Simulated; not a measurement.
**SiO2: how settings move the results**

The task, for SiO2: test the k-point mesh on the displaced cell.

Computed with an electronic-structure code (DFT PBE, scalar-relativistic, plane waves, PAW, unless a step's input says otherwise).

1 further run of the same task is left out (set aside as unsound or not needed). Runs told in other sessions of the task aren't counted.

## (1) The structure to begin with

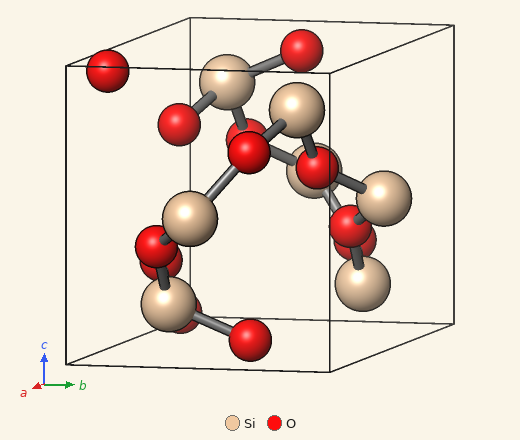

Start, viewed slightly off an axis; silicon light orange, oxygen red. Atoms on the faces are drawn again on the opposite ones. The cell drawn here is the conventional one.

Cell or atoms stand a little off a more symmetric structure (P3_121 at a tolerance of 0.3 Å), so results at this geometry aren't those of that ideal crystal.

Structure file:

```xyz
9
Lattice="4.2574 -2.4585 0.0000 4.2574 2.4585 0.0000 0.0000 0.0000 5.4070" Properties=species:S:1:pos:R:3 pbc="T T T"
Si    2.0014   -1.1557    0.9013
Si    4.2574   -0.1473    2.7035
Si    2.2560    1.3028    4.5057
O     3.6324    0.7843    3.8644
O     5.3954   -1.0815    3.3486
O     3.1194   -1.0815    2.0584
O     1.7621    0.2997    0.2666
O     4.8824    0.7843    1.5426
O     6.7526    0.2997    5.1404
```

Source of the structure: the Crystallography Open Database. It is taken as it stands there.

## (2) The base input

Contents of input.yaml:

```yaml
crystal:
  lattice:
    - [4.2573816869, -2.4585013378, 0.0]
    - [4.2573816869, 2.4585013378, 0.0]
    - [0.0, 0.0, 5.407]
  atoms:
    - { symbol: Si, position: [0.4701, 0.0, 0.1667] }
    - { symbol: Si, position: [0.52995, 0.47005, 0.5] }
    - { symbol: Si, position: [0.0, 0.5299, 0.8333] }
    - { symbol: O, position: [0.2671, 0.5861, 0.7147] }
    - { symbol: O, position: [0.8536, 0.4137, 0.6193] }
    - { symbol: O, position: [0.5863, 0.1464, 0.3807] }
    - { symbol: O, position: [0.146, 0.2679, 0.0493] }
    - { symbol: O, position: [0.4139, 0.7329, 0.2853] }
    - { symbol: O, position: [0.7321, 0.854, 0.9507] }
basis:
  ecutwfc: 420
kpoints:
  mp_grid: { grid: [6, 6, 4] }
hamiltonian:
  xc: pbe
scf:
  occupations: { method: gaussian, width: 0.02 }
output:
  forces: true
  stress: true
  eigenvalues: true
  populations: true
```

Its results, from an earlier run: -591.3469 eV/atom at zero smearing, pressure 6.99 GPa, largest force 0.414 eV/Å, gap on the mesh 5.99 eV, in 6 SCF cycles and 16 s.

The runs on the displaced cell use a copy made earlier, with the atoms moved and the axes strained (about 1 %) at random, so that forces and shear stress do not vanish.

## (3) K-point mesh on the displaced cell set to 1×1×1

Contents of input.yaml:

```yaml
crystal:
  lattice:
    - [4.3654792227, -2.4347339716, 0.0329290236]
    - [4.3582781553, 2.422263898, -0.0019960609]
    - [0.0196428864, -0.0384054971, 5.3833878564]
  atoms:
    - { symbol: Si, position: [0.4701246258, -0.0024528803, 0.1415786786] }
    - { symbol: Si, position: [0.5252431936, 0.4879990845, 0.4979517099] }
    - { symbol: Si, position: [-0.0055782159, 0.5509451047, 0.829608953] }
    - { symbol: O, position: [0.2609884177, 0.5799169577, 0.6970274343] }
    - { symbol: O, position: [0.8673919765, 0.4282097129, 0.6023193867] }
    - { symbol: O, position: [0.5875938234, 0.1458230415, 0.3815509101] }
    - { symbol: O, position: [0.1790475179, 0.2576389376, 0.0559888905] }
    - { symbol: O, position: [0.4077438432, 0.7532940166, 0.2806023221] }
    - { symbol: O, position: [0.740423657, 0.8292270722, 0.9500997129] }
basis:
  ecutwfc: 420
kpoints:
  mp_grid: { grid: [1, 1, 1] }
hamiltonian:
  xc: pbe
scf:
  occupations: { method: gaussian, width: 0.02 }
output:
  forces: true
  stress: true
  eigenvalues: true
```

Started as:

```console
$ dft run input.yaml --threads 2 --pin off --max-ram 5120MiB --backend cpu --events-out ev --progress --plain --runs-dir out
```

The log of the run, cut to the lines that bear on the results:

```text
Warning: RAYON_NUM_THREADS=2 ignored (pool sized by the plan → 2); use --threads N
[...]
Pseudopotentials: kind: paw
Pseudopotential: Si, paw, valence charge 4, recommended cutoff 420 eV (normal), Si.paw
Pseudopotential: O, paw, valence charge 6, recommended cutoff 420 eV (normal), O.paw
Functional definition: PBE
[...]
Crystal: 9 atoms, lattice volume = 114.043 Å³
Basis set: ecut = 420 eV, 2221 PW (Γ), exchange–correlation on 72×72×72 points (8 copies of the dense FFT grid, shifted against one another)
Bands: 33, of which v1, the nominal top of the filled ones, is band 24 counted from 1 (23 counted from 0)
Symmetry: 1 space group operations
Space group: P1 (ITA 1), of the structure as read, at distance tolerance 4.8e-5 Å
k-points: 1
[...]
SCF iter   1: F=—  HF=-5319.086851 eV  |F-HF|=—  |Δ(HF+E_count)|=         —  Δρ=6.82e-3  dr2=2.79e-2  ethr=1.77e-3  ⟨swp⟩=7.0  Hψ=173  notcnv=0
[...]
SCF iter   8: F=-5319.083595 eV  HF=-5319.083595 eV  |F-HF|=3.48e-8  |Δ(HF+E_count)|=   2.24e-7  Δρ=8.38e-6  dr2=5.74e-8  ethr=2.08e-10  ⟨swp⟩=7.0  Hψ=138  notcnv=0
[...]
SCF converged after 8 iterations
Free energy (F): -5319.083595 eV
[...]
E sigma→0 (E₀):  -5319.083595 eV
Fermi energy:    5.555907 eV
[...]
--- Forces (eV/Å), atoms counted from 1 ---
  atom   1  Si     1.99414942    -4.91834397     8.44340482
  atom   2  Si     0.23494662    -3.58110694    -2.74476795
  atom   3  Si    -2.56704513    -8.87936874    -3.37477285
  atom   4  O      1.23770117     1.65212449     2.26895380
  atom   5  O     -1.93734472     0.49181880    -0.03542514
  atom   6  O      1.08016901    -0.15799949    -0.44104234
  atom   7  O     -1.05578093    10.65074626    -5.22885665
  atom   8  O     -1.50353901    -0.27319929     0.11947458
[...]
--- Stress (GPa, compression-positive) ---
        0.217160      -5.146986      -6.841785
       -5.146991      37.371437       9.264989
       -6.841790       9.264999       6.818160
  P = ⅓ Tr σ = 14.8023 GPa (148.023 kbar)
--- Band table (eV) ---
[...]
```

Wall time 1.4 s (2 threads of Intel Xeon at 2.50GHz (Skylake/Cascade Lake), shared host); peak memory 0.31 GiB.

This run gives -591.0093 eV/atom at zero smearing, pressure 14.80 GPa, largest force 11.912 eV/Å and a gap of 5.53 eV on the mesh.

## (4) K-point mesh on the displaced cell set to 2×2×1

Changes to input.yaml since step 3:

```diff
@@ -18,3 +18,3 @@
 kpoints:
-  mp_grid: { grid: [1, 1, 1] }
+  mp_grid: { grid: [2, 2, 1] }
 hamiltonian:
```

Started as:

```console
$ dft run input.yaml --threads 2 --pin off --max-ram 5120MiB --backend cpu --events-out ev --progress --plain --runs-dir out
```

The log of the run:

```text
Warning: RAYON_NUM_THREADS=2 ignored (pool sized by the plan → 2); use --threads N
Engine: dft, x86_64-unknown-linux-gnu
[... 4 set-up lines as earlier in the session ...]
  parameter kappa = 0.804
  parameter beta = 0.06672455060314922
  exchange = pbe_x(kappa = kappa, mu = beta*pi^2/3)
  correlation = pbe_c(beta = beta)
Crystal: 9 atoms, lattice volume = 114.043 Å³
Basis set: ecut = 420 eV, 2221 PW (Γ), exchange–correlation on 72×72×72 points (8 copies of the dense FFT grid, shifted against one another)
Bands: 33, of which v1, the nominal top of the filled ones, is band 24 counted from 1 (23 counted from 0)
[... 2 set-up lines as earlier in the session ...]
k-points: 4
Non-local potential: Si, projectors of the file, l = 0: 2, l = 1: 2, l = 2: 2
Non-local potential: O, projectors of the file, l = 0: 2, l = 1: 2, l = 2: 1
PAW form: soft (Blöchl's): semilocal exchange-correlation on the pseudo side does not see the compensation charge
PAW one-centre angular grid: Si, 110 points (default); XC on 64 Gauss nodes
PAW one-centre angular grid: O, 110 points (default); XC on 64 Gauss nodes
Initial density: superposition of atomic densities (neutral atoms: chi_scale 0, normalization atom), corrected by the library's trained network
Initial wavefunctions: pseudopotential atomic-orbital guess
Functional: x = pbe(κ = 0.804, μ = 0.2195149727645171), c = pbe(β = 0.06672455060314922)
SCF iter   1: F=—  HF=-5319.714914 eV  |F-HF|=—  |Δ(HF+E_count)|=         —  Δρ=2.12e-3  dr2=3.03e-3  ethr=1.77e-3  ⟨swp⟩=7.2  Hψ=706  notcnv=0
preconditioner: auto → Resta (q_TF=auto, 2.362 Å⁻¹)  ε∞=3.0  [insulator: Δε(μ)=5.355 eV  Ē_g=17.013 eV  σ=0.020 eV  W_gap=1.00  n_scr=22 (ndim 8)  ℏωp=24.1 eV  f_vac=0.126  D(μ)=0.00/eV (n_scr^D=0)  ε∞_Penn≈3.0]
SCF iter   2: F=—  HF=-5319.719081 eV  |F-HF|=—  |Δ(HF+E_count)|=   4.17e-3  Δρ=9.98e-4  dr2=5.21e-4  ethr=6.32e-6  ⟨swp⟩=3.2  Hψ=358  notcnv=0  defer=11
SCF iter   3: F=—  HF=-5319.719637 eV  |F-HF|=—  |Δ(HF+E_count)|=   5.56e-4  Δρ=3.55e-4  dr2=1.07e-4  ethr=1.09e-6  ⟨swp⟩=2.2  Hψ=193  notcnv=0  defer=7
automatic band count: iteration 3 solves 32 bands in place of 33: the levels show a gap, and the empty bands left out lie too high to hold charge; the band table lists the bands solved (type scf.n_extra_bands for more)
SCF iter   4: F=—  HF=-5319.719715 eV  |F-HF|=—  |Δ(HF+E_count)|=   7.83e-5  Δρ=1.08e-4  dr2=1.10e-5  ethr=2.22e-7  ⟨swp⟩=2.0  Hψ=184  notcnv=0  defer=7
SCF iter   5: F=—  HF=-5319.719725 eV  |F-HF|=—  |Δ(HF+E_count)|=   1.02e-5  Δρ=4.18e-5  dr2=1.73e-6  ethr=2.28e-8  ⟨swp⟩=2.0  Hψ=180  notcnv=0  defer=7
SCF iter   6: F=—  HF=-5319.719727 eV  |F-HF|=—  |Δ(HF+E_count)|=   1.88e-6  Δρ=1.75e-5  dr2=2.57e-7  ethr=3.61e-9  ⟨swp⟩=2.0  Hψ=201  notcnv=0  defer=7
SCF iter   7: F=-5319.719727 eV  HF=-5319.719727 eV  |F-HF|=2.31e-8  |Δ(HF+E_count)|=   1.65e-8  Δρ=5.32e-6  dr2=2.44e-8  ethr=2.08e-10  ⟨swp⟩=9.5  Hψ=601  notcnv=0
SCF 1 converged in 7 iterations: F = -5319.719727 eV  dr2 = 2.44e-8
SCF converged after 7 iterations
Free energy (F): -5319.719727 eV
Harris-Foulkes:  -5319.719727 eV  (|F-HF|=2.31e-8)
Internal energy: -5319.719727 eV  (E = F + TS)
E sigma→0 (E₀):  -5319.719727 eV
Fermi energy:    5.627701 eV
--- Per-component energies (eV) ---
  E_band       = -212.037971
  E_kinetic    = 1215.869089
  E_local      = -3032.868016  (includes V_loc(G=0)·N_el)
  E_nonlocal   = 365.025623
  E_hartree    = 1092.710482
  E_xc         = -614.703556
  E_vxc        = -713.630215  (∫ρ·V_xc dr)
  E_paw        = -2495.685279  (= ΣΔE_a)
  E_vpaw       = -231.872904  (= ΣTr[D̂ρ^β])
  E_aug_tail   = 0.015553  (compensation charges beyond the density's cutoff)
  E_ewald      = -1850.083623
  E_smearing   = -0.000000  (= −TS)
  E_closure    = 0.000000  (closes the sum)
  Σ components = -5319.719727   (vs F -5319.719727, Δ=0.00e0)
--- Forces (eV/Å), atoms counted from 1 ---
  atom   1  Si     2.30357127    -5.22842660     8.54197894
  atom   2  Si     0.18511778    -3.19294961    -2.81622766
  atom   3  Si    -2.86703455    -9.03405702    -3.28559286
  atom   4  O      1.09285966     1.07507426     1.82647556
  atom   5  O     -1.32685899     0.81736244     0.48511732
  atom   6  O      0.54411557     0.17877247    -0.94469759
  atom   7  O     -0.53873858    10.95668592    -5.92319987
  atom   8  O     -1.41127509    -0.80047287     0.59654735
  atom   9  O      2.01826212     5.22797785     1.51961262
  max |Σ_I F_I| component: 3.32e-5 eV/Å
--- Stress (GPa, compression-positive) ---
        1.689268      -4.972297      -7.101259
       -4.972303      37.719924       9.345675
       -7.101258       9.345680       7.948955
  P = ⅓ Tr σ = 15.7860 GPa (157.860 kbar)
--- Band table (eV) ---
  k-point 0: bands = ["-17.7205", "-16.1828", "-15.6608", "-15.0220", "-14.5558", "-13.4864", "-6.5112", "-5.5663", "-3.6488", "-3.0866", "-2.7234", "-2.1405", "-1.1295", "-0.8542", "-0.2851", "-0.1384", "0.7163", "0.9425", "1.1054", "1.3306", "1.6098", "2.0061", "2.5032", "2.7936", "8.3065", "11.2120", "11.7169", "11.9884", "12.3808", "13.4953", "14.3141", "14.4972"]
  k-point 1: bands = ["-17.4501", "-16.4111", "-15.8603", "-14.9131", "-14.5325", "-13.6136", "-6.3325", "-5.3008", "-3.8392", "-2.8802", "-2.6817", "-1.8556", "-1.1164", "-0.9767", "-0.4301", "-0.0591", "0.2466", "0.4568", "0.9082", "1.3528", "1.6694", "2.1762", "2.5379", "2.8277", "10.3351", "11.1375", "12.0901", "12.2357", "12.6331", "13.0324", "13.5149", "13.8404"]
  k-point 2: bands = ["-17.4063", "-16.4791", "-15.6691", "-15.1998", "-14.5668", "-13.4724", "-6.1868", "-5.0796", "-4.1960", "-2.8137", "-2.5631", "-2.0716", "-1.1147", "-1.0506", "-0.5451", "-0.0729", "0.2827", "0.7353", "1.0116", "1.3194", "1.5810", "1.7086", "2.7207", "2.9489", "10.4866", "11.1494", "11.7952", "12.2313", "12.7953", "13.1644", "13.7132", "13.8438"]
  k-point 3: bands = ["-17.6202", "-16.1167", "-15.7194", "-15.0533", "-14.6829", "-13.5965", "-6.5872", "-4.7127", "-3.6427", "-3.5925", "-2.8775", "-1.5718", "-1.1225", "-0.6105", "-0.2515", "-0.1325", "0.1991", "0.6500", "0.7565", "1.0331", "1.6465", "2.0230", "2.5207", "2.9475", "10.5483", "11.0544", "11.6989", "12.0488", "12.9562", "13.0067", "13.5778", "13.9185"]
```

It took 1.6 s on 2 threads of Intel Xeon at 2.50GHz (Skylake/Cascade Lake), shared host; peak memory 0.35 GiB.

Read-out: -591.0800 eV/atom at zero smearing, pressure 15.79 GPa, largest force 12.467 eV/Å and a gap of 5.36 eV on the mesh.

## (5) K-point mesh on the displaced cell set to 2×2×2

Changes to input.yaml since step 4:

```diff
@@ -18,3 +18,3 @@
 kpoints:
-  mp_grid: { grid: [2, 2, 1] }
+  mp_grid: { grid: [2, 2, 2] }
 hamiltonian:
```

Started as:

```console
$ dft run input.yaml --threads 2 --pin off --max-ram 5120MiB --backend cpu --events-out ev --progress --plain --runs-dir out
```

The log of the run:

```text
Warning: RAYON_NUM_THREADS=2 ignored (pool sized by the plan → 2); use --threads N
[... 9 set-up lines as earlier in the session ...]
Crystal: 9 atoms, lattice volume = 114.043 Å³
Basis set: ecut = 420 eV, 2221 PW (Γ), exchange–correlation on 72×72×72 points (8 copies of the dense FFT grid, shifted against one another)
Bands: 33, of which v1, the nominal top of the filled ones, is band 24 counted from 1 (23 counted from 0)
[... 2 set-up lines as earlier in the session ...]
k-points: 8
[... 8 set-up lines as earlier in the session ...]
SCF iter   1: F=—  HF=-5319.674290 eV  |F-HF|=—  |Δ(HF+E_count)|=         —  Δρ=1.89e-3  dr2=2.45e-3  ethr=1.77e-3  ⟨swp⟩=7.1  Hψ=1423  notcnv=0
preconditioner: auto → Resta (q_TF=auto, 2.362 Å⁻¹)  ε∞=3.0  [insulator: Δε(μ)=5.319 eV  Ē_g=16.964 eV  σ=0.020 eV  W_gap=1.00  n_scr=22 (ndim 8)  ℏωp=24.1 eV  f_vac=0.126  D(μ)=0.00/eV (n_scr^D=0)  ε∞_Penn≈3.0]
SCF iter   2: F=—  HF=-5319.677878 eV  |F-HF|=—  |Δ(HF+E_count)|=   3.59e-3  Δρ=8.84e-4  dr2=4.24e-4  ethr=5.11e-6  ⟨swp⟩=2.9  Hψ=634  notcnv=0  defer=22
SCF iter   3: F=—  HF=-5319.678437 eV  |F-HF|=—  |Δ(HF+E_count)|=   5.59e-4  Δρ=3.17e-4  dr2=8.79e-5  ethr=8.83e-7  ⟨swp⟩=2.0  Hψ=393  notcnv=0  defer=14
automatic band count: iteration 3 solves 32 bands in place of 33: the levels show a gap, and the empty bands left out lie too high to hold charge; the band table lists the bands solved (type scf.n_extra_bands for more)
SCF iter   4: F=—  HF=-5319.678510 eV  |F-HF|=—  |Δ(HF+E_count)|=   7.37e-5  Δρ=9.03e-5  dr2=7.57e-6  ethr=1.83e-7  ⟨swp⟩=2.0  Hψ=380  notcnv=0  defer=14
SCF iter   5: F=—  HF=-5319.678515 eV  |F-HF|=—  |Δ(HF+E_count)|=   4.47e-6  Δρ=3.49e-5  dr2=1.21e-6  ethr=1.58e-8  ⟨swp⟩=2.0  Hψ=365  notcnv=0  defer=14
SCF iter   6: F=—  HF=-5319.678516 eV  |F-HF|=—  |Δ(HF+E_count)|=   1.32e-6  Δρ=1.83e-5  dr2=2.79e-7  ethr=2.52e-9  ⟨swp⟩=2.0  Hψ=429  notcnv=0  defer=14
SCF iter   7: F=-5319.678516 eV  HF=-5319.678516 eV  |F-HF|=2.04e-8  |Δ(HF+E_count)|=   4.50e-9  Δρ=4.43e-6  dr2=1.73e-8  ethr=2.08e-10  ⟨swp⟩=9.8  Hψ=1229  notcnv=0
SCF 1 converged in 7 iterations: F = -5319.678516 eV  dr2 = 1.73e-8
SCF converged after 7 iterations
Free energy (F): -5319.678516 eV
Harris-Foulkes:  -5319.678516 eV  (|F-HF|=2.04e-8)
Internal energy: -5319.678516 eV  (E = F + TS)
E sigma→0 (E₀):  -5319.678516 eV
Fermi energy:    5.650163 eV
--- Per-component energies (eV) ---
  E_band       = -211.668983
  E_kinetic    = 1216.181670
  E_local      = -3033.403771  (includes V_loc(G=0)·N_el)
  E_nonlocal   = 365.037930
  E_hartree    = 1093.076154
  E_xc         = -614.831492
  E_vxc        = -713.789876  (∫ρ·V_xc dr)
  E_paw        = -2495.670934  (= ΣΔE_a)
  E_vpaw       = -231.863922  (= ΣTr[D̂ρ^β])
  E_aug_tail   = 0.015549  (compensation charges beyond the density's cutoff)
  E_ewald      = -1850.083623
  E_smearing   = -0.000000  (= −TS)
  E_closure    = -0.000000  (closes the sum)
  Σ components = -5319.678516   (vs F -5319.678516, Δ=0.00e0)
--- Forces (eV/Å), atoms counted from 1 ---
  atom   1  Si     2.29797308    -5.24610985     8.54020481
  atom   2  Si     0.18148564    -3.19125476    -2.81058253
  atom   3  Si    -2.85651661    -9.03768447    -3.29143744
  atom   4  O      1.10117789     1.06766922     1.84081164
  atom   5  O     -1.29723215     0.78853510     0.47123747
  atom   6  O      0.52099943     0.14850585    -0.92449207
  atom   7  O     -0.52905642    11.02124969    -5.91966586
  atom   8  O     -1.42147863    -0.81183365     0.58122916
  atom   9  O      2.00266048     5.26092033     1.51270397
  max |Σ_I F_I| component: 1.27e-5 eV/Å
--- Stress (GPa, compression-positive) ---
        1.652727      -4.964018      -7.056520
       -4.964023      37.634340       9.318443
       -7.056519       9.318447       8.989641
  P = ⅓ Tr σ = 16.0922 GPa (160.922 kbar)
--- Band table (eV; the first three rows and the last of 8) ---
  k-point 0: bands = ["-17.7137", "-16.1741", "-15.6555", "-15.0169", "-14.5495", "-13.4835", "-6.5025", "-5.5596", "-3.6418", "-3.0783", "-2.7168", "-2.1365", "-1.1232", "-0.8452", "-0.2762", "-0.1303", "0.7233", "0.9485", "1.1127", "1.3383", "1.6201", "2.0130", "2.5103", "2.7970", "8.3107", "11.2157", "11.7221", "11.9933", "12.3845", "13.4993", "14.3189", "14.5017"]
  k-point 1: bands = ["-17.6270", "-16.3677", "-15.7260", "-14.9004", "-14.4773", "-13.4452", "-7.1718", "-4.6214", "-3.6486", "-3.2201", "-2.8836", "-2.0569", "-1.0023", "-0.7795", "-0.0365", "0.1614", "0.2380", "0.5031", "0.8488", "1.3718", "1.5003", "2.1947", "2.6085", "2.9386", "10.0403", "10.3907", "11.5897", "11.7247", "12.1816", "13.2024", "13.7785", "14.2750"]
  k-point 2: bands = ["-17.4426", "-16.4040", "-15.8544", "-14.9072", "-14.5266", "-13.6106", "-6.3247", "-5.2941", "-3.8303", "-2.8742", "-2.6754", "-1.8489", "-1.1067", "-0.9700", "-0.4233", "-0.0509", "0.2546", "0.4633", "0.9166", "1.3599", "1.6758", "2.1821", "2.5435", "2.8341", "10.3398", "11.1424", "12.0951", "12.2412", "12.6381", "13.0370", "13.5194", "13.8452"]
  k-point 7: bands = ["-17.5962", "-16.0468", "-15.7006", "-15.2804", "-14.5470", "-13.6020", "-6.5197", "-4.7090", "-3.7841", "-3.2604", "-2.8961", "-2.1719", "-1.0060", "-0.7583", "-0.2084", "-0.0747", "0.3778", "0.9306", "1.1252", "1.2647", "1.4551", "2.0101", "2.3683", "2.7459", "11.1870", "11.3603", "11.9178", "12.1613", "12.5598", "12.9897", "13.3237", "13.4956"]
```

Run time: 2.5 s. Hardware: 2 threads of Intel Xeon at 2.50GHz (Skylake/Cascade Lake), shared host; peak memory 0.38 GiB.

Read-out: -591.0754 eV/atom at zero smearing, pressure 16.09 GPa, largest force 12.522 eV/Å and a gap of 5.32 eV on the mesh.

(Continued in part 2 of 2.)
